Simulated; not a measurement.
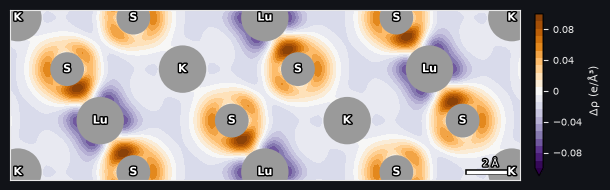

Figure. KLuS2. Bonding charge density, ρ(crystal) − Σ ρ(neutral atoms): a map on the (110) plane of the conventional cell, with grey discs over the atomic cores. Cores are masked to 1.0 Å (K), 1.0 Å (Lu) and 0.7 Å (S).

Space group R-3m.

Computed with an electronic-structure code, DFT PBE, scalar-relativistic, plane waves, PAW.

In a PAW calculation such maps are meaningful between the atoms, not at the nuclei.

```
K Lu S
1.0
     3.94900    0.00000    0.00000
    -1.97450    3.41993    0.00000
     0.00000    0.00000   21.87100
K Lu S
3 3 6
Direct
  0.66667 0.33333 0.33333
  0.33333 0.66667 0.66667
  0.00000 0.00000 0.00000
  0.66667 0.33333 0.83333
  0.00000 0.00000 0.50000
  0.33333 0.66667 0.16667
  0.66667 0.33333 0.56702
  0.33333 0.66667 0.90036
  0.00000 0.00000 0.23369
  0.00000 0.00000 0.76631
  0.66667 0.33333 0.09964
  0.33333 0.66667 0.43298
```

Q: Describe the bonding charge.

A: Lu–S (2.71 Å): Δρ is +0.06 e/Å³ at the midpoint. K–S (3.15 Å): Δρ is +0.007 e/Å³ at the midpoint, so little or no bond charge builds up halfway. Over the whole cell, outside the masked cores, the largest gain, 0.1 e/Å³, lies 1.0 Å from a sulfur nucleus, and the largest loss lies at the edge of the masked core of Lu. In all about 0.24 e an atom is rearranged against the free atoms. Bader charges: K +0.79, Lu +1.92 and S −1.35 e.

Timing: the run behind this (4 atoms in its input) took 69 s of wall time on one thread of Arm Neoverse V1, with a peak memory of 0.67 GiB. Command: `dft run input.yaml --threads 1 --pin off --max-ram 3072MiB --backend cpu --events-out ev --progress --plain --runs-dir out`. The host was shared, and the program was a development build.
